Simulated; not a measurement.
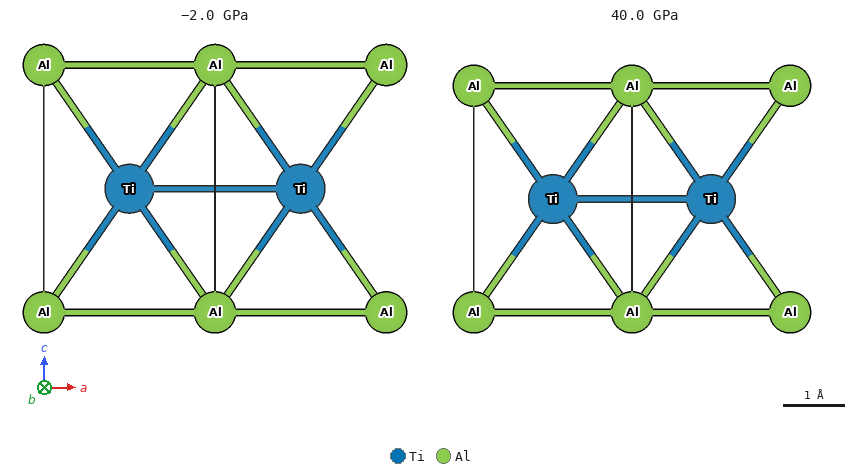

A crystal of TiAl (set up in P4/mmm), relaxed (cell and atoms) at several target pressures. The picture shows the first and the last member. The picture is a ball-and-stick view of the cell of the calculation, repeated 2 × 1 × 1 with one cell outlined, seen along the b axis.

Computed with an electronic-structure code: DFT PBE, scalar-relativistic, plane waves, PAW. (plane-wave cutoff 420 eV; k-point mesh 14 × 14 × 10 at −2.0 to 10.0, 16 × 16 × 12 at 20.0 and 40.0 GPa; occupations gaussian; smearing width 0.1 eV; no spin polarisation; cell and atoms relaxed; force threshold 0.008 eV/Å)

```
pressure (GPa)  volume (Å³/atom)  a (Å)  c (Å)
          −2.0            16.522  2.838  4.102
           0.0            16.235  2.822  4.078
           2.0            15.960  2.806  4.054
           5.0                 ?      ?      ?
          10.0            15.048  2.752  3.974
          20.0            14.178  2.699  3.891
          40.0            12.925  2.622  3.759
```

Estimate the missing row from the others, and compare with the calculation.

Murnaghan's form V = V₀(1 + B′P/B₀)^(−1/B′), with V₀ = 16.235 Å³ from the row at zero pressure, fits the other rows with B₀ = 116 GPa and B′ = 3.43 (largest miss 0.006 Å³). At 5.0 GPa it gives 16.235 × (1 + 3.43 × 5.0/116)^(−1/3.43) = 15.595 Å³ per atom. The calculation gives 15.594 Å³/atom (a = 2.785 Å, c = 4.022 Å). The estimate is 0.001 Å³/atom too high. From the first member to the last: Al–Ti 2.870 → 2.640 Å, Al–Al 2.838 → 2.622 Å, Ti–Ti 2.838 → 2.622 Å.

The whole series:

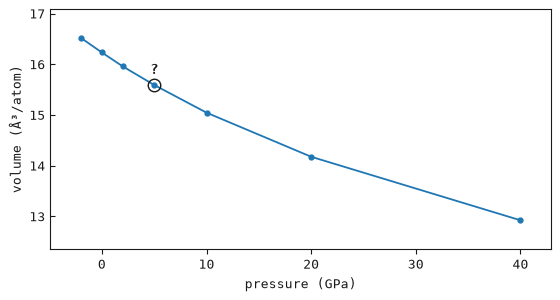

Timing: 7 of the runs behind this (inputs of 2 atoms) took 11 to 34 s of wall time each (median 16 s), on one thread of Intel Xeon 6975P-C (Granite Rapids) or Intel Xeon at 2.7 GHz. For example: PBE cell relaxation, 11 s. Launch command: `dft run input.yaml --threads 1 --pin off --max-ram 2560MiB --backend cpu --events-out ev --progress --plain --runs-dir out`. The hosts were shared, and the program was a development build.
